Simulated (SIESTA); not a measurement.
## Energy of TiAl along an even scaling of the cell

System: TiAl (P4/mmm, 2 atoms in the cell).
Method: Kohn-Sham DFT of a periodic cell, PBE, PseudoDojo 0.4 standard, converted to PSML, no spin polarisation (SIESTA 5.4.2).

The 7 runs differ only in the geometry, by an even scaling of the cell at fixed fractional positions. The structure derives from an entry of the Crystallography Open Database.

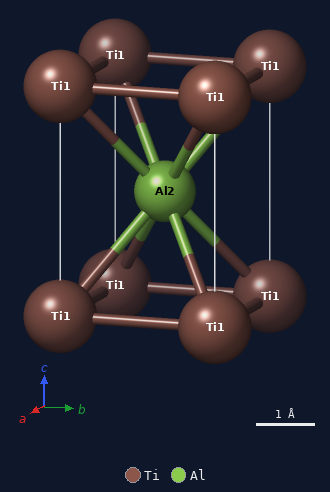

Figure 1. The structure of run 4 (ball-and-stick view of the cell of the calculation, seen slightly off an axis; atoms are numbered from 1 in the order of the input).

### Input of run 4
```
SystemName                      TiAl
SystemLabel                     TiAl
NumberOfSpecies                 2
NumberOfAtoms                   2
%block ChemicalSpeciesLabel
  1  22 Ti
  2  13 Al
%endblock ChemicalSpeciesLabel

LatticeConstant                 1.0 Ang
%block LatticeVectors
     2.8373000000     0.0000000000     0.0000000000
     0.0000000000     2.8373000000     0.0000000000
     0.0000000000     0.0000000000     4.0591000000
%endblock LatticeVectors
AtomicCoordinatesFormat         Ang
%block AtomicCoordinatesAndAtomicSpecies
     0.0000000000     0.0000000000     0.0000000000  1
     1.4186500000     1.4186500000     2.0295500000  2
%endblock AtomicCoordinatesAndAtomicSpecies

%block kgrid.MonkhorstPack
    9   0   0  0.0
    0   9   0  0.0
    0   0   7  0.0
%endblock kgrid.MonkhorstPack
XC.Functional                   GGA
XC.Authors                      PBE
PAO.BasisSize                   DZP
PAO.EnergyShift                 0.002 Ry
Mesh.Cutoff                     800 Ry
OccupationFunction              FD
ElectronicTemperature           0.05 eV
MaxSCFIterations                120
SCF.MustConverge                false
SCF.Mixer.Method                Pulay
SCF.Mixer.Weight                0.25
SCF.Mixer.History               8
SCF.DM.Tolerance                5.0e-05
SCF.H.Tolerance                 1.0e-03 eV
WriteForces                     true
Charge.Mulliken                 end
Charge.Hirshfeld                end
Charge.Voronoi                  end
SaveRho                         true
SaveElectrostaticPotential      true
%block PAO.Basis
  Al 2
  n=3 0 2
    7.312 0.000
  n=3 1 2 P 1
    9.500 0.000
%endblock PAO.Basis
```

Command:
```bash
siesta < TiAl.fdf > TiAl.out 2>&1
```

Run 6 has the same physical settings and fractional positions; its lattice vectors (Å) are:
```
   2.874637    0.000000    0.000000
   0.000000    2.874637    0.000000
   0.000000    0.000000    4.112515
```

### Results, with one run withheld

```csv
run,volume per atom (Å³),"free energy per atom, from the lowest run given (meV)",pressure (GPa)
1,15.358,21.52,7.88
2,15.685,8.62,4.83
3,16.012,1.68,2.05
4,16.338,0.00,−0.34
5,16.665,3.01,−2.56
6,16.992,?,?
7,17.319,21.61,−6.38
```

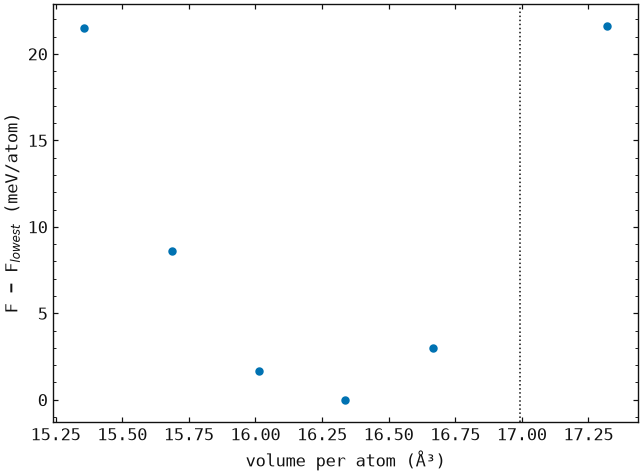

Figure 2. Free energy per atom of the runs given; the dotted line marks run 6.

Estimate the energy of run 6 from the others.

A cubic polynomial in V^(−2/3) (the Birch–Murnaghan form), fitted to the 6 runs given, misses them by at most 0.03 meV per atom. With x = V^(−2/3) − 0.15614 Å⁻², it reads F = 0.053521 + 558.06 x + 5.5826e+05 x² + 4.0471e+05 x³ (meV per atom). At run 6 it gives 10.39 meV per atom, and the run itself gives 10.36. The slope of the fit gives a pressure −dF/dV of −4.58 GPa there, and the run prints −4.59 GPa. The fit has its minimum at 16.286 Å³ per atom, where V d²F/dV² gives 118 GPa. Cell shape and fractional positions are held, so this is the stiffness under even scaling; the relaxed bulk modulus wasn't computed.

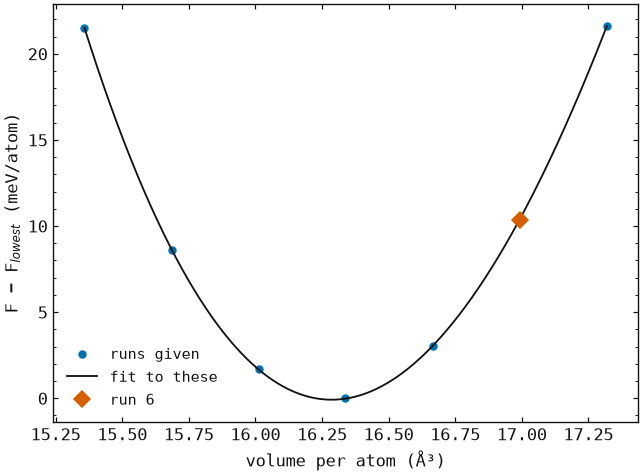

Figure 3. The fit and the withheld run.

### Some lines of the output (run 6)
```
[...]
outcell: Cell volume (Ang**3)        :     33.9839
stepf: Fermi-Dirac step function
siesta: Etot    =     -1678.163471
siesta: FreeEng =     -1678.179365
        iscf     Eharris(eV)        E_KS(eV)     FreeEng(eV)     dDmax    Ef(eV) dHmax(eV)
siesta: E_KS(eV) =            -1678.7517
siesta: E_KS - E_eggbox =     -1678.7517
siesta: Etot    =     -1678.751680
siesta: FreeEng =     -1678.768513
siesta:         Fermi =      -6.988884
siesta: Cell volume =         33.983930 Ang**3
    Orbital volume contribution        =           3.652625 eV
```

Notes: Points of doubt noted for this run: mulliken charges mean little with such far-reaching orbitals. With a small basis of atomic orbitals these values can differ much from converged plane-wave results.

Time and hardware: 7 timed runs behind this (PBE single point; inputs of 2 atoms) took 2.1 to 2.5 min of wall time each (median 2.3 min), on one thread of Arm Neoverse V1. The hosts were shared with other jobs, which can slow a run.
